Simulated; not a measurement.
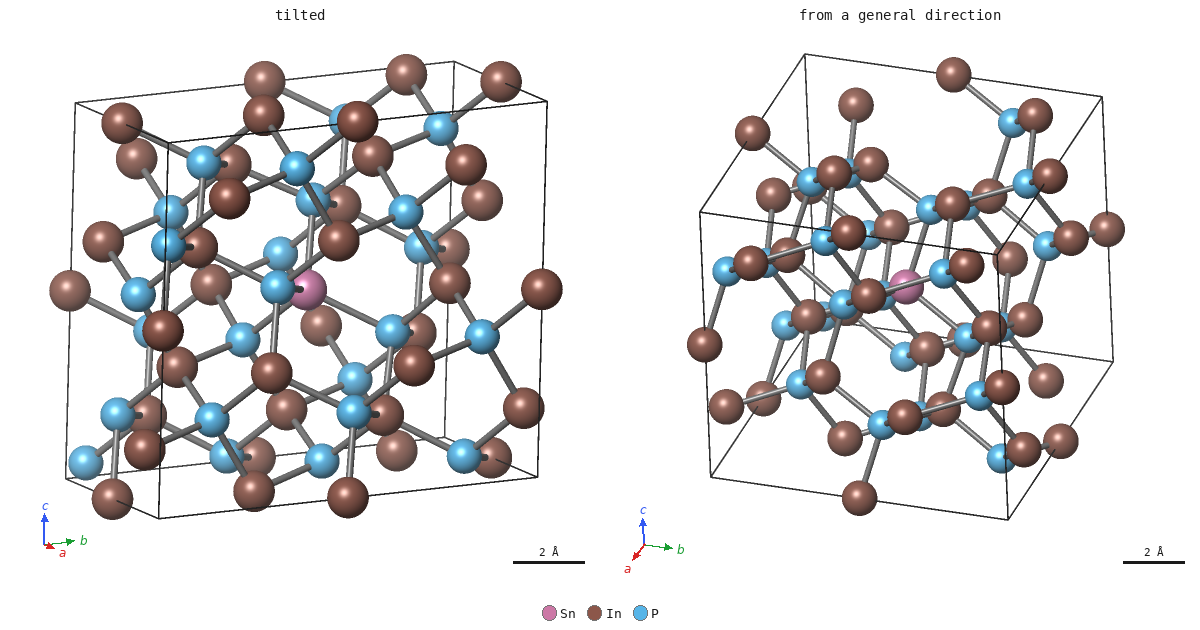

A ball-and-stick rendering, viewed slightly off an axis and from a general direction. Atoms at the boundary of the supercell (the box) are drawn once for each face, edge or corner they touch. The host is InP, in a cell of 48 sites, and the cell carries a charge of -1.

> How does this supercell depart from the perfect host?

Tin on an indium site (a substitutional impurity). It is bonded to four P in a tetrahedral arrangement at about 2.7 Å.

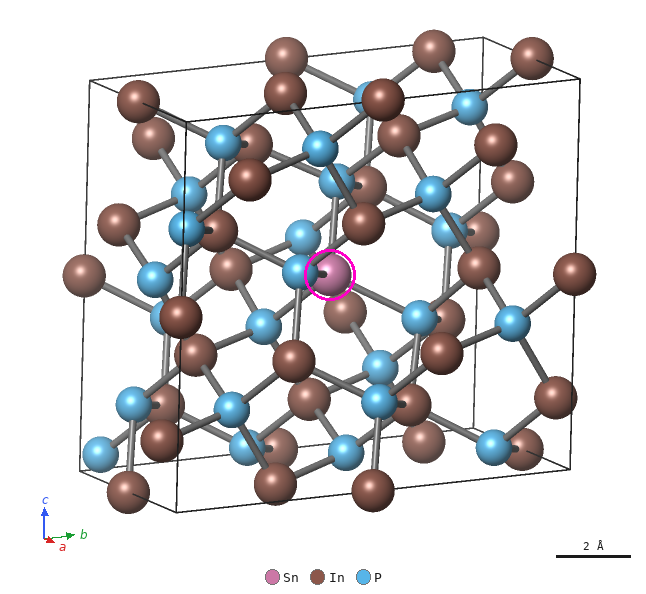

The same cell with a ring at the defect's site.

The atoms were relaxed in the host's cell with DFT PBE, scalar-relativistic, plane waves, PAW.

Cost: a run of the PBE relaxation behind this (48 atoms in its input) needed 4.9 min on 4 threads of Arm Neoverse V1, with a peak memory of 3.3 GiB. The machine was shared, so the time is rough. The program was a development build.
